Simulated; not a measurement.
System: SrBiAu, space group P6_3/mmc (No. 194).

The cell holds 6 atoms.

Calculation: volume and cell lengths of one structure relaxed by several density functionals; plane waves with PAW datasets, Γ-centred k mesh. All runs: no spin polarisation.

| setting | value |
| --- | --- |
| occupations | Gaussian |
| smearing width | 0.1 eV |

The space group named is that of the starting cell.

Describe the result: the volume by functional. The cases: PBE+D3(BJ); PBE; LDA.

LDA gives 26.21 Å³/atom, PBE+D3(BJ) 27.63 Å³/atom and PBE 29.25 Å³/atom.

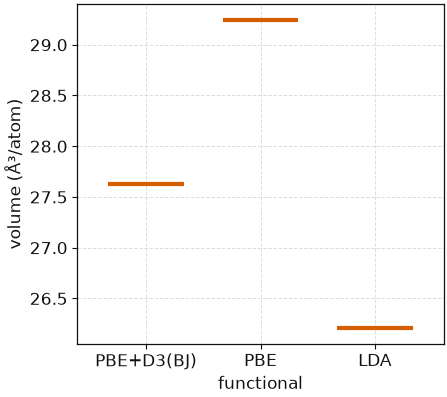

Cost: 3 of the runs behind this (inputs of 6 atoms) took 58 s to 2.1 min of wall time each, on one thread of Arm Neoverse V1. The hosts were shared, and the program was a development build.
